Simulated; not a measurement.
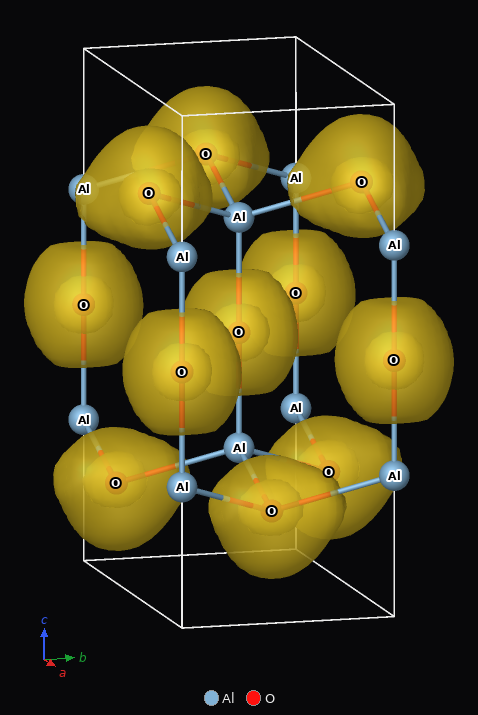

Figure 1: Al2O3. Isosurface of the ELF at 0.75 (yellow), seen slightly off an axis. Core shells and regions of very low density are left out. Sticks mark near contacts.

Space group C2/m; a structure from a database of computed crystals, not necessarily the ambient phase; changed on purpose from its base cell (strain +0.0500 x Voigt [1, 0, 0, 0, 0, 0], atoms carried along); not relaxed (largest force 0.5 eV/Å); computed pressure about −7 GPa in this cell.

Method: DFT PBE+D3(BJ), scalar-relativistic, plane waves, PAW.

In a PAW calculation such maps are meaningful between the atoms, not at the nuclei.

```
Al O
1.0
     0.00000    5.18977    0.00000
    -3.14613    0.00000    0.00000
     0.00000    0.00000    7.44895
Al O
4 6
Direct
  0.00000 0.00000 0.27529
  0.50000 0.50000 0.27529
  0.00000 0.00000 0.72471
  0.50000 0.50000 0.72471
  0.33333 0.00000 0.19534
  0.83333 0.50000 0.19534
  0.16667 0.50000 0.80466
  0.66667 0.00000 0.80466
  0.00000 0.00000 0.50000
  0.50000 0.50000 0.50000
```

Question: Identify the bonds, lone pairs and shells in this picture.

Answer: The surface consists of six regions on O in which the atom's valence shell and bonds are merged, counted in one cell of 10 atoms. Regions shared between cells count once. Along the contacts the grid gives the following. Al–O (1.67 Å): the ELF peaks at about 0.85 in the valence shell of O, 0.6 Å from its nucleus, and is about 0.80 at the midpoint. Al–O (1.83 Å): the ELF peaks at about 0.85 in the valence shell of O, 0.7 Å from its nucleus, and is about 0.80 at the midpoint.

Question: Metal or insulator at this level of theory?

Answer: It is gapped, with a Kohn–Sham gap of 2.2 eV at the computed k-points (the band edges may lie off the mesh, which would make the gap smaller).

Timing: the PBE+D3(BJ) single point behind this (5 atoms in its input) took 10 s on one thread of Arm Neoverse V2, with a peak memory of 0.4 GiB. Launch command: `dft run input.yaml --threads 1 --pin off --max-ram 2560MiB --backend cpu --events-out ev --progress --plain --runs-dir out`. The host was shared, so the time is rough. The program was a development build.
